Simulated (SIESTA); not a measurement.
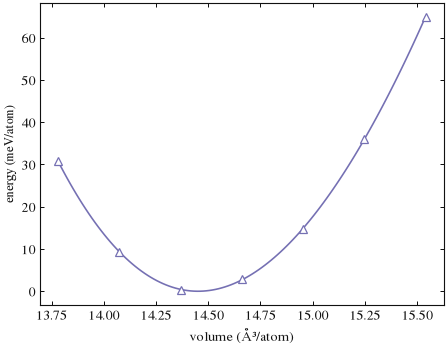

The picture above shows the energy against volume for NbRu₃, space group Pm-3m (No. 221).

Cell as given: a = 3.885 Å, b = 3.885 Å, c = 3.885 Å, α = 90.00°, β = 90.00°, γ = 90.00°; 4 atoms.

Calculation (SIESTA 5.4.2): DFT in numerical atomic orbitals with pseudopotentials, no spin polarisation; energies at scaled volumes of the given cell, shape and fractions fixed, counted from the fit's minimum, third-order Birch-Murnaghan fit. Level: PBEsol.

- k mesh: 7×7×7
- occupations: Fermi–Dirac
- smearing width: 0.05 eV
- potentials: PseudoDojo 0.4 standard, converted to PSML, two zetas on semicore shells
- program settings: basis DZP, mesh cutoff 800 Ry

This calculation gives: equilibrium volume 14.45 Å³/atom and bulk modulus 291 GPa.

Now the level changes from PBEsol to LDA. How do these quantities change?

The equilibrium volume falls from 14.45 to 14.19 Å³/atom (−1.8 %) and the bulk modulus rises from 291 to 307 GPa (+5.5 %).

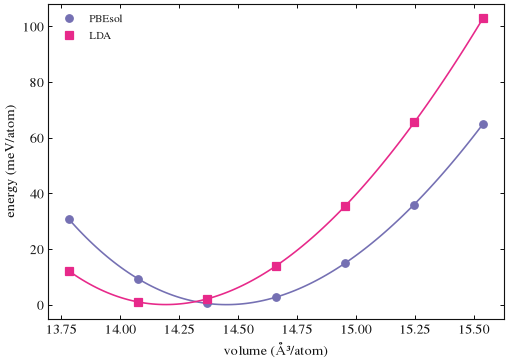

The two results together.

For both, limits of the calculation: mulliken charges of long orbitals.

V0 and the bulk modulus come from third-order Birch–Murnaghan fits.

Wall-clock times with 4 atoms in the input: LDA single point (7 runs), 2.5 to 2.8 min each; PBEsol single point (7 runs), 3.4 to 4.3 min each; LDA equation of state, 18 min; PBEsol equation of state, 27 min. They ran on one thread of Arm Neoverse V1 or Intel Xeon 6975P-C (Granite Rapids). Each time covers all that its run computed. The hosts were shared with other jobs, which can slow a run.
